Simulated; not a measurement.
**Run report: GaSe, band-structure calculation (part 2 of 2)**

The same run, continued: GaSe (P6₃/mmc, 8 atoms in the cell); DFT HSE06, scalar-relativistic, plane waves, PAW, no spin polarisation; cutoff 420 eV, 6×6×2 k-mesh, Gaussian smearing of 0.02 eV. The structure derives from an entry of the Crystallography Open Database.

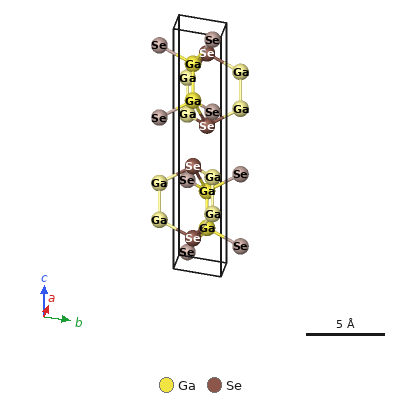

Fig. 1: The structure (ball-and-stick view of the cell of the calculation, seen at an oblique angle; neighbours outside the cell are drawn fainter).

**Output, continued**
```
  k-point 0: bands = ["-44.5973", "-44.5973", "-44.5973", "-44.5973", "-44.5973", "-44.5973", "-44.5973", "-44.5973", "-44.5585", "-44.5585", "-44.5584", "-44.5584", "-44.5583", "-44.5583", "-44.5583", "-44.5583", "-44.5432", "-44.5431", "-44.5431", "-44.5431", "-10.9052", "-10.9050", "-10.7999", "-10.7999", "-10.7998", "-10.7998", "-10.7437", "-10.7437", "-10.7437", "-10.7437", "-10.7361", "-10.7361", "-10.7361", "-10.7361", "-10.5805", "-10.5805", "-10.5804", "-10.5804", "-10.5237", "-10.5235", "-8.6665", "-8.4812", "-8.4288", "-8.2171", "-0.8613", "-0.3883", "1.7480", "3.0406", "5.1950", "5.3283", "5.3283", "5.4599", "5.4599", "5.4746", "5.4746", "5.6138", "5.6138", "6.9168", "8.6596", "9.6479", "9.9051", "10.0299", "11.7064", "11.7064", "11.8090", "11.8090", "13.1343", "13.1343", "13.3512", "13.3512"]
  k-point 1: bands = ["-44.5973", "-44.5973", "-44.5973", "-44.5973", "-44.5973", "-44.5973", "-44.5973", "-44.5973", "-44.5584", "-44.5584", "-44.5584", "-44.5584", "-44.5583", "-44.5583", "-44.5583", "-44.5583", "-44.5431", "-44.5431", "-44.5431", "-44.5431", "-10.9051", "-10.9051", "-10.7998", "-10.7998", "-10.7998", "-10.7998", "-10.7437", "-10.7437", "-10.7437", "-10.7437", "-10.7361", "-10.7361", "-10.7361", "-10.7361", "-10.5804", "-10.5804", "-10.5804", "-10.5804", "-10.5236", "-10.5236", "-8.6079", "-8.6079", "-8.2889", "-8.2889", "-0.6557", "-0.6557", "2.3376", "2.3376", "5.3681", "5.3681", "5.3681", "5.3681", "5.5701", "5.5701", "5.5701", "5.5701", "6.0445", "6.0445", "9.2632", "9.2632", "9.9569", "9.9569", "11.7546", "11.7546", "11.7546", "11.7546", "13.2448", "13.2448", "13.2448", "13.2448"]
  k-point 2: bands = ["-44.5973", "-44.5973", "-44.5973", "-44.5973", "-44.5971", "-44.5971", "-44.5971", "-44.5971", "-44.5585", "-44.5585", "-44.5585", "-44.5585", "-44.5583", "-44.5583", "-44.5583", "-44.5583", "-44.5431", "-44.5431", "-44.5430", "-44.5430", "-10.9031", "-10.9028", "-10.8335", "-10.8316", "-10.7965", "-10.7963", "-10.7734", "-10.7721", "-10.7400", "-10.7399", "-10.7340", "-10.7339", "-10.7308", "-10.7307", "-10.6007", "-10.5998", "-10.5823", "-10.5822", "-10.5012", "-10.5010", "-8.3626", "-8.1897", "-8.1361", "-7.9401", "-0.6484", "-0.3125", "1.9182", "2.4513", "3.5454", "3.7664", "3.8505", "4.5862", "4.8679", "5.0426", "5.0479", "5.2381", "5.6257", "6.5818", "9.9849", "10.1265", "10.3408", "10.4852", "11.7025", "11.9746", "12.1769", "12.1984", "12.3726", "12.8641", "13.9101", "13.9863"]
  k-point 13: bands = ["-44.5970", "-44.5970", "-44.5970", "-44.5970", "-44.5968", "-44.5968", "-44.5968", "-44.5968", "-44.5586", "-44.5586", "-44.5585", "-44.5585", "-44.5584", "-44.5584", "-44.5584", "-44.5584", "-44.5428", "-44.5428", "-44.5427", "-44.5427", "-10.9280", "-10.9280", "-10.8775", "-10.8775", "-10.8513", "-10.8513", "-10.8050", "-10.8050", "-10.7373", "-10.7373", "-10.7217", "-10.7217", "-10.7107", "-10.7107", "-10.6095", "-10.6095", "-10.6021", "-10.6021", "-10.4600", "-10.4600", "-6.8537", "-6.8537", "-6.7750", "-6.7750", "-1.0739", "-1.0739", "0.0494", "0.0494", "1.8124", "1.8124", "2.2995", "2.2995", "3.6439", "3.6439", "3.9951", "3.9951", "4.7718", "4.7718", "9.2106", "9.2106", "10.2503", "10.2503", "11.7744", "11.7744", "12.4597", "12.4597", "14.0363", "14.0363", "15.2273", "15.2273"]
--- Löwdin populations: 8 sites ---
  site symbol       q [e]
     0     Ga     12.8734
     1     Ga     12.8734
     2     Ga     12.8734
     3     Ga     12.8734
     4     Se     16.0654
     5     Se     16.0654
     6     Se     16.0654
     7     Se     16.0654
  spilling = 0.002110 (of n_electrons = 116.000000)
```

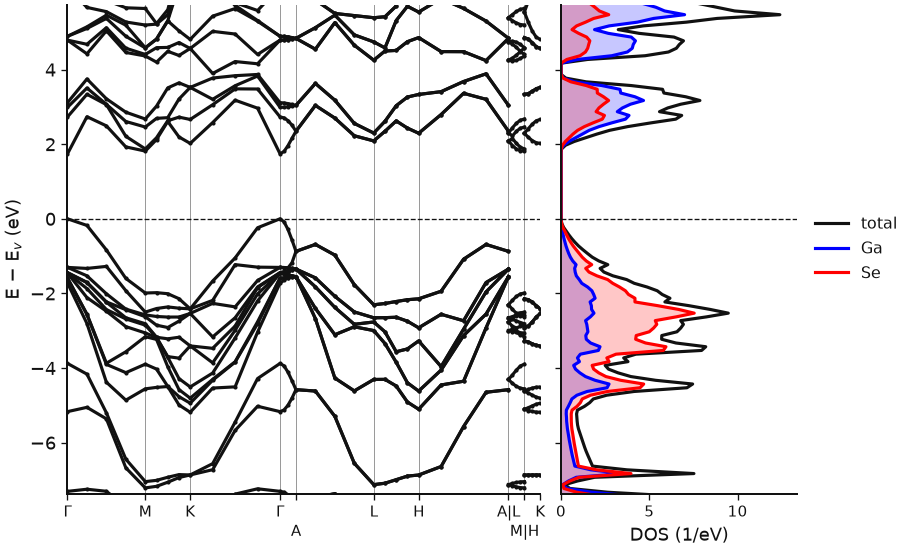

Fig. 2: Band structure along Γ–M–K–Γ–A–L–H–A|L–M|H–K and density of states (projected on Löwdin-orthogonalised atomic shells), with energies from the valence-band top. There is a gap of 1.74 eV on this path, direct, at Γ.

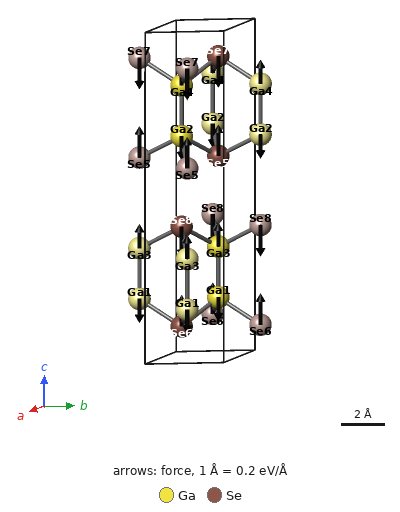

Fig. 3: Forces on the atoms as black arrows (ball-and-stick view of the cell of the calculation, seen slightly off an axis; neighbours outside the cell are drawn fainter; atoms are numbered from 1 in the order of the input). The largest act on all 4 Se atoms (0.30 eV/Å); all 4 Ga atoms (0.23 eV/Å). The geometry is not a stationary point of this energy.

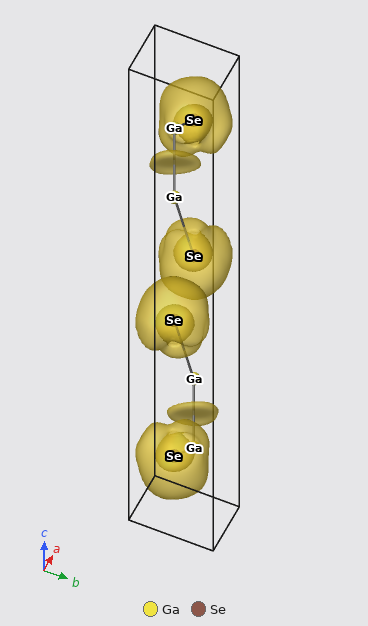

Fig. 4: Isosurface of the electron localisation function at 0.7 (yellow), seen at an oblique angle. Core shells and regions of very low density are left out. Sticks mark near contacts. The outline is the cell set on symmetry axes. Ga–Se (2.47 Å): the ELF is about 0.70 at the midpoint. The fields are those of the smooth PAW valence density.

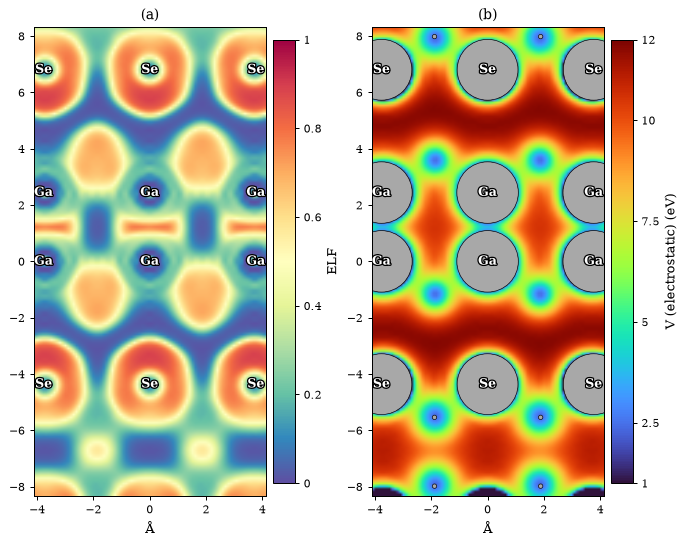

Fig. 5: (a) ELF; (b) electrostatic potential energy of an electron on the (100) plane of the conventional cell. Grey discs, where drawn, cover atomic cores. Atoms in the plane: Ga and Se. Outside the cores the potential energy rises away from the atoms and is highest about 2.1 Å from the nearest atoms; outside the discs it spans about 10 eV, and its zero is arbitrary.

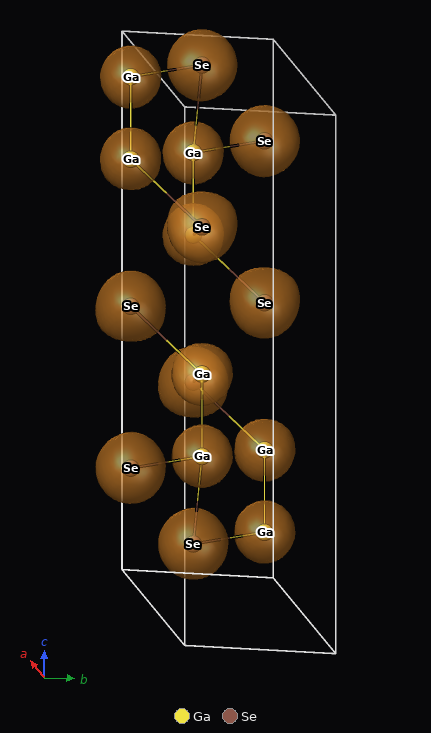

Fig. 6: Isosurface of the valence pseudo-density at 0.8 e/Å³ (orange), seen at an oblique angle. Sticks mark near contacts. The outline is the cell set on symmetry axes. At this value the density breaks into separate islands; it holds about 75 % of the electrons treated as valence (semicore included). It is pinched off along the Ga–Ga (2.44 Å) and Ga–Se (2.47 Å) contacts. On the grid the lowest density along these lines, outside the cores, is 0.45 e/Å³ (Ga–Ga, 2.44 Å) and 0.45 e/Å³ (Ga–Se, 2.47 Å).

This output came from the following input.

**Input file**
```yaml
crystal:
  lattice:
    - [3.7694983729, 0.0, 0.0]
    - [-1.8847491864, 3.2644813504, 0.0]
    - [0.0, 0.0, 15.9651751005]
  atoms:
    - { symbol: Ga, position: [0.3333333333, 0.6666666667, 0.1734826705] }
    - { symbol: Ga, position: [0.6666666667, 0.3333333333, 0.6734826705] }
    - { symbol: Ga, position: [0.3333333333, 0.6666666667, 0.3265173295] }
    - { symbol: Ga, position: [0.6666666667, 0.3333333333, 0.8265173295] }
    - { symbol: Se, position: [0.3333333333, 0.6666666667, 0.5996966671] }
    - { symbol: Se, position: [0.6666666667, 0.3333333333, 0.0996966671] }
    - { symbol: Se, position: [0.3333333333, 0.6666666667, 0.9003033329] }
    - { symbol: Se, position: [0.6666666667, 0.3333333333, 0.4003033329] }
basis:
  ecutwfc: 420
kpoints:
  mp_grid: { grid: [6, 6, 2] }
  band_path:
    path:
      - [[0.0, 0.0, 0.0], [0.5, 0.0, 0.0], [0.33333333, 0.33333333, 0.0], [0.0, 0.0, 0.0], [0.0, 0.0, 0.5], [0.5, 0.0, 0.5], [0.33333333, 0.33333333, 0.5], [0.0, 0.0, 0.5]]
      - [[0.5, 0.0, 0.5], [0.5, 0.0, 0.0]]
      - [[0.33333333, 0.33333333, 0.5], [0.33333333, 0.33333333, 0.0]]
    npoints: 4
hamiltonian:
  xc: hse06
scf:
  occupations: { method: gaussian, width: 0.02 }
output:
  forces: true
  stress: true
  eigenvalues: true
  populations: true
  dos: { projected: true, de: 0.02 }
  bader: false
  write_density: true
  write_potential: true
  elf: true
  volumetric_format: npy
```

Launched with:
```bash
dft run input.yaml --threads 8 --pin off --max-ram 22528MiB --backend cpu --events-out ev --progress --plain --runs-dir out
```

**Key numbers**

```tsv
quantity	value
outcome	converged
space group (tolerance 0.01 Å)	P6₃/mmc (194)
electrons treated	116
free energy	−37021.2251 eV
Fermi energy	7.788 eV
gap on the k-point mesh	1.74 eV
gap on the band path	1.74 eV
pressure	0.22 GPa
largest force (length of the vector)	0.304 eV/Å
hardware	8 threads of Intel Xeon @ 2.50GHz (Skylake/Cascade Lake), 192 GiB of memory available, shared host
wall time	20 min (CPU time 2.2 h)
peak memory	4.9 GiB
```

**Remarks**

The program warns: the exchange loop's threshold is looser than advised for the stress; the SCF threshold is looser than advised for the printed stress.
